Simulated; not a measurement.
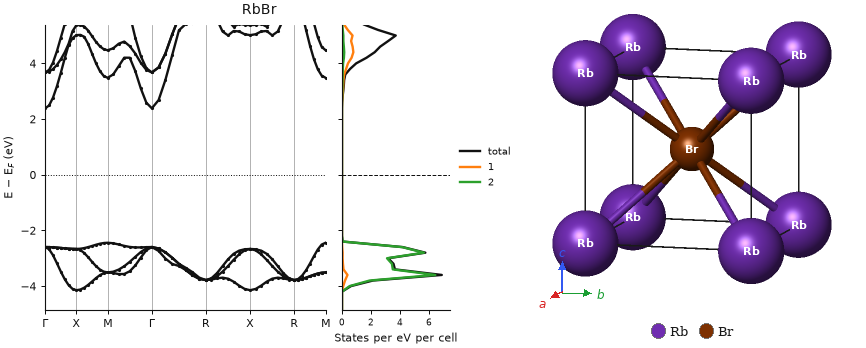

Band structure and density of states, beside the structure. Energies are counted from the Fermi level. The path runs straight from each named point to the next. The partial curves are projected on Löwdin-orthogonalised atomic shells; they sum to less than the total at higher energies, where shells without a projector contribute.

System: RbBr, space group Pm-3m, 2 atoms in the cell.

Level of theory: DFT, r2SCAN, PAW with the program's default frozen-core files, scalar-relativistic, no spin polarisation, 7×7×7 k mesh, 500 eV cutoff, Fermi-Dirac smearing of 0.03 eV.

Assign each number in the legend. The candidates: Br, Rb.

Answer. 1 is Rb; 2 is Br.

Is there a gap? Give its size, its kind and where the band edges lie.

Answer. An insulator. The gap along this path is 4.83 eV and indirect, from the valence-band top at M to the conduction-band bottom at Γ; the smallest direct gap is 4.98 eV, at Γ.

The run behind this (2 atoms in its input) took 15 s on one thread (processor not recorded). The program was a development build.
